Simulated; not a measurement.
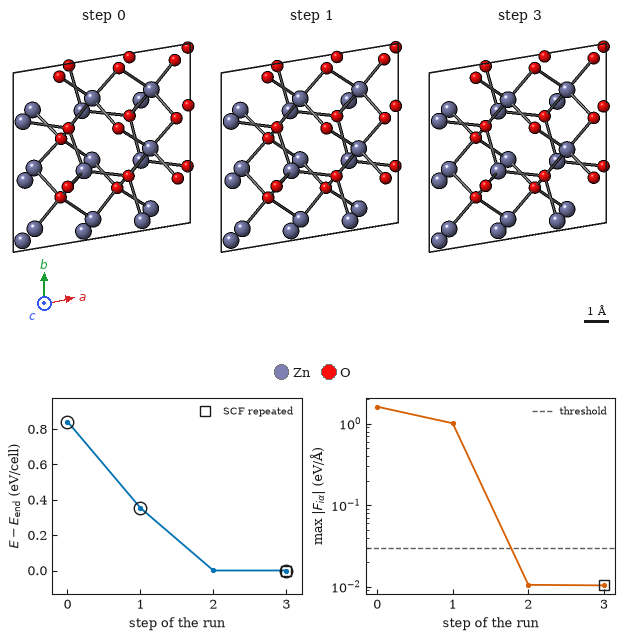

Frames of a relaxation of crystalline ZnO (set up in P1), marked on the history of the run. The picture is a ball-and-stick view of the cell of the calculation, seen along the c axis.

Level of theory: DFT PBE, scalar-relativistic, plane waves, PAW. (plane-wave cutoff 420 eV; k-point mesh 2 × 2 × 2; occupations gaussian; smearing width 0.02 eV; mesh shifted by (0.5, 0.5, 0.5); no spin polarisation; atoms relaxed in a fixed cell; force threshold 0.03 eV/Å; at most 25 steps)

**What happens along the run?**

The largest move is that of an O atom, 0.15 Å along [2 1 −1]. By element the largest moves are O 0.15 Å, Zn 0.10 Å. The cell doesn't change. Among the contacts that change: O–Zn 1.850 → 1.997 Å, O–Zn 2.148 → 2.007 Å, O–Zn 2.108 → 1.998 Å, O–Zn 2.095 → 2.007 Å. Among the angles between lasting bonds that change: Zn–O–Zn 117.1° → 110.3°, Zn–O–Zn 116.1° → 110.3°, Zn–O–Zn 103.0° → 108.7°. The space group (tolerance 0.01 Å) goes from P1 (No. 1) to P6_3mc (No. 186). Over 2 accepted moves (3 points after the start) the energy falls by 0.843 eV per cell of the calculation. Largest force component: 1.6 eV/Å at the start, 0.01 eV/Å at the end. 1 step only repeated the SCF at the same geometry. The run took 40 s on 8 threads of Arm Neoverse V1, on a shared host, peak memory 1.9 GiB. From step 0 to 1: an O atom moves most (0.07 Å), energy −0.489 eV per cell of the calculation. From step 1 to 3: an O atom moves most (0.09 Å), energy −0.354 eV per cell of the calculation.
